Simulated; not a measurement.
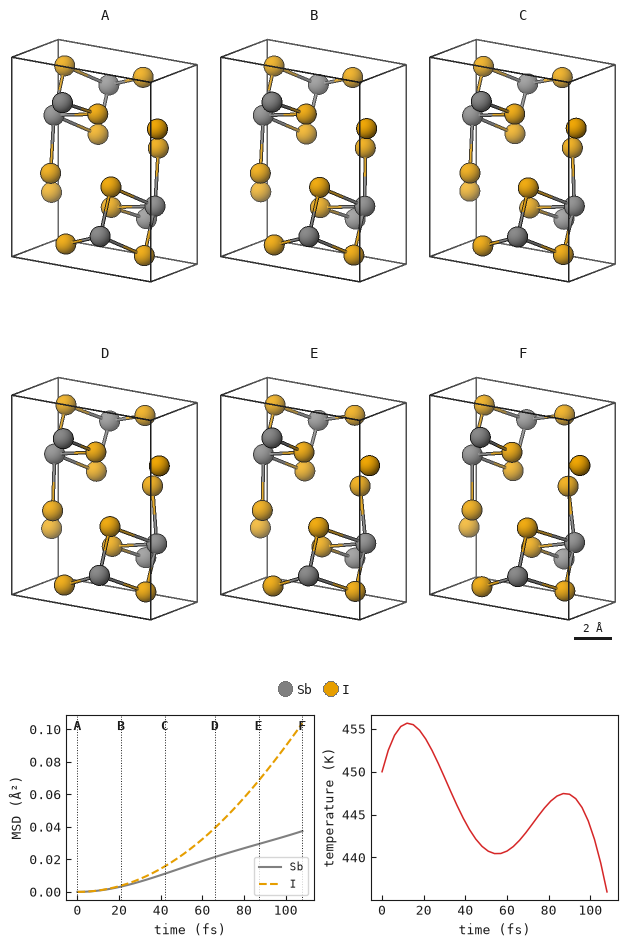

First-principles dynamics of a 16-atom cell of SbI₃ (set up in R-3), 108 fs long. Frames (A at 0 fs, B at 21 fs, C at 42 fs, D at 66 fs, E at 87 fs, F at 108 fs) and the history of the run. A ball-and-stick model of the simulation cell, seen slightly off an axis. Bonds to atoms that aren't drawn are left out.

Computed with DFT PBEsol, scalar-relativistic, plane waves, PAW. Set-up: plane-wave cutoff 420 eV; k-point mesh 2 × 1 × 1; Fermi-Dirac smearing 0.0388 eV; volume 1.01 times that of the reference cell; Nosé-Hoover thermostat (NVT); set temperature 450 K; time step 3 fs.

The input:
```yaml
crystal:
  lattice:
    - [-3.752425336, -6.4993913336, 0.0]
    - [3.752425336, -2.1664637779, -6.9898152531]
    - [7.5048506721, -4.3329275558, 6.9898152531]
  atoms:
    - { symbol: Sb, position: [0.5, 0.136, 0.682] }
    - { symbol: Sb, position: [0.0, 0.636, 0.182] }
    - { symbol: Sb, position: [0.5, 0.864, 0.318] }
    - { symbol: Sb, position: [0.0, 0.364, 0.818] }
    - { symbol: I, position: [0.6595, 0.84, 0.0815] }
    - { symbol: I, position: [0.1595, 0.34, 0.5815] }
    - { symbol: I, position: [0.16875, 0.66825, 0.90975] }
    - { symbol: I, position: [0.66875, 0.16825, 0.40975] }
    - { symbol: I, position: [0.67175, 0.50875, 0.75025] }
    - { symbol: I, position: [0.17175, 0.00875, 0.25025] }
    - { symbol: I, position: [0.3405, 0.16, 0.9185] }
    - { symbol: I, position: [0.8405, 0.66, 0.4185] }
    - { symbol: I, position: [0.83125, 0.33175, 0.09025] }
    - { symbol: I, position: [0.33125, 0.83175, 0.59025] }
    - { symbol: I, position: [0.32825, 0.49125, 0.24975] }
    - { symbol: I, position: [0.82825, 0.99125, 0.74975] }
basis:
  ecutwfc: 420
kpoints:
  mp_grid: { grid: [2, 1, 1], shift: [0.5, 0.0, 0.0] }
hamiltonian:
  xc: pbesol
scf:
  occupations: { method: fermi_dirac, width: 0.0388 }
  lower_state_search: "off"
  convergence: { dr2_threshold: 1.0e-07 }
output:
  forces: true
  stress: true
md:
  timestep: 3.0
  n_steps: 36
  ensemble: nvt_nose_hoover
  temperature: 450.0
  initial_velocities: maxwell_boltzmann
  seed: 62844
```

Launched with:
```bash
dft run input.yaml --threads 4 --pin off --max-ram 5120MiB --backend cpu --events-out ev --progress --plain --runs-dir out
```

Describe the run.

Answer. In the second half of the run the atoms are, in the root-mean-square, this far from where they began (common drift taken out): I 0.25 Å, Sb 0.16 Å. The run lasts only 108 fs, too short to tell vibration from diffusion. Over the second half the temperature averages 443 K (spread ±3 K). The potential energy in the second half lies on average 0.9 meV per atom above the first frame. The mean pressure there is 0.4 GPa. The conserved quantity stays between 0 and 0.0089 meV per atom of its start. A straight-line fit has a slope that amounts to −0.0016 meV per atom over 108 fs (under 0.1 % of the mean kinetic energy), and the ripple about it is 0.5 % of the kinetic energy's fluctuation. With a drift under 2 % and a ripple under 7 %, the integration is accurate.

The run took about 4 core-minutes on a shared host.
